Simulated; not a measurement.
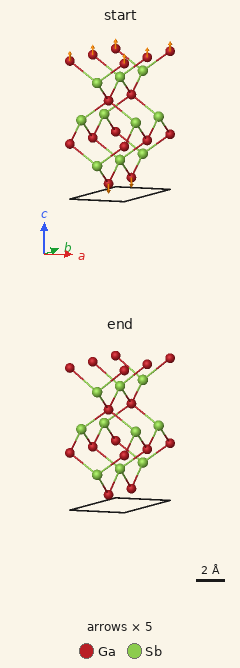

The structure of a slab of composition Ga4Sb3 (cut from the F-43m phase) before (top) and after (bottom) a relaxation, at one scale. The orange arrows give the displacements, magnified 5 times.

A ball-and-stick model of the 1 × 2 repeat of the cell, outlined in the plane, without the vacuum, seen slightly off an axis.

Case: (1 0 0) slab, atoms relaxed. The slab is the (1 0 0) face of GaSb.

The calculation used DFT PBEsol, scalar-relativistic, plane waves, PAW. Settings: plane-wave cutoff 420 eV; k-point mesh 8 × 8 × 1; occupations gaussian; smearing width 0.1 eV; no spin polarisation; dipole correction; atoms relaxed in a fixed cell; force threshold 0.02 eV/Å; at most 60 steps.

Summarise the run.

Over 3 geometry steps the energy falls by 0.107 eV per cell of the calculation. The largest force component goes from 0.66 to 0.0019 eV/Å. The largest moves relative to the structure's centre, 0.15 Å, are those of Ga atoms. By element the largest moves are Ga 0.15 Å, Sb 0.01 Å. The cell doesn't change. Among the contacts that change: Ga–Sb 2.646 → 2.744 Å. Bond angles that change, for instance: Sb–Ga–Sb 109.5° → 103.9°, Ga–Sb–Ga 109.5° → 103.9°. The run took 3.3 min on 1 thread of Intel(R) Xeon(R) Platinum 8488C (Sapphire Rapids) (shared host), peak memory 0.89 GiB.
